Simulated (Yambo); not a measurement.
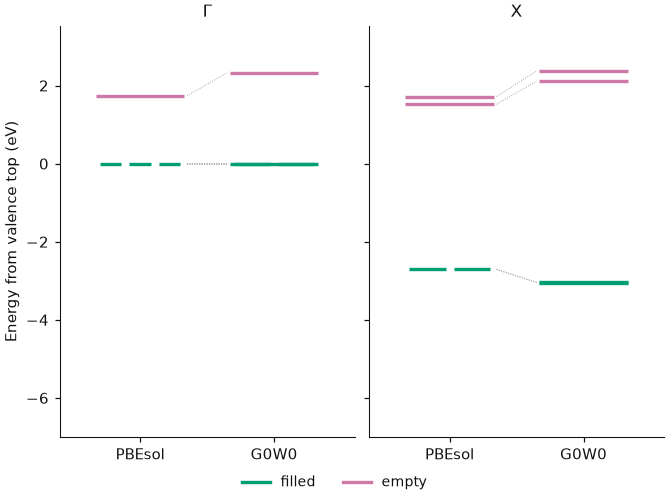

Levels at Γ and X in PBEsol and in G0W0, each set counted from its own valence top. Only the states that were corrected are drawn, so degenerate partners can be missing.

System: zincblende GaP, space group F-43m (No. 216), 2 atoms in the primitive cell; cubic a = 5.451 Å. Starting point: PBEsol, PseudoDojo 0.4.1 SR PBEsol standard, no spin polarisation, no spin-orbit coupling, 6×6×6 k mesh, 1088 eV cutoff, fixed occupations (Yambo). Many-body step: G0W0 with frequency dependence of W plasmon pole, bands in the response 159, bands in the self-energy 159, cutoff of the response matrix 6 Ry and cutoff of exchange and Vxc 80 Ry.

Q: What does G0W0 do to the gap?

A: Over the k points that were corrected, the smallest gap goes from 1.52 eV in PBEsol (Γ to X) to 2.12 eV in G0W0 (Γ to X), a change of +0.60 eV (+39 %).

Q: What are the quasiparticle weights at the band edges?

A: The quasiparticle weight (renormalisation factor) lies between 0.77 and 0.81 for the top filled and first empty levels.

Q: Is the correction a rigid shift of the empty levels?

A: Counted from the valence top, the lowest empty level moves by +0.59 eV at Γ and +0.60 eV at X: a spread of 0.01 eV on a mean of 0.60 eV, so one scissor shift describes this level well. Only two empty levels a point were corrected, so a higher one could drop under them. The top filled level also moves against the valence top, by −0.33 eV at X.

```
k point  PBEsol direct gap (eV)  G0W0 direct gap (eV)
      Γ                    1.74                  2.33
      X                    4.23                  5.16
```

The potentials hold a filled d shell without the s and p states of that shell, which can shift GW gaps by tenths of an eV, either way. The k mesh is thin for GW. Measured GaP has its conduction bottom near X; the order of its valleys hangs on the functional and the volume. Bands, cutoffs and mesh are finite, so these values aren't at the basis limit.

The Yambo run behind this (2 atoms in its input) took 32 min (wall time) on one thread of Intel Xeon Platinum 8259CL (Skylake/Cascade Lake). The host was shared, so the time is rough. The ground-state run before it isn't counted.
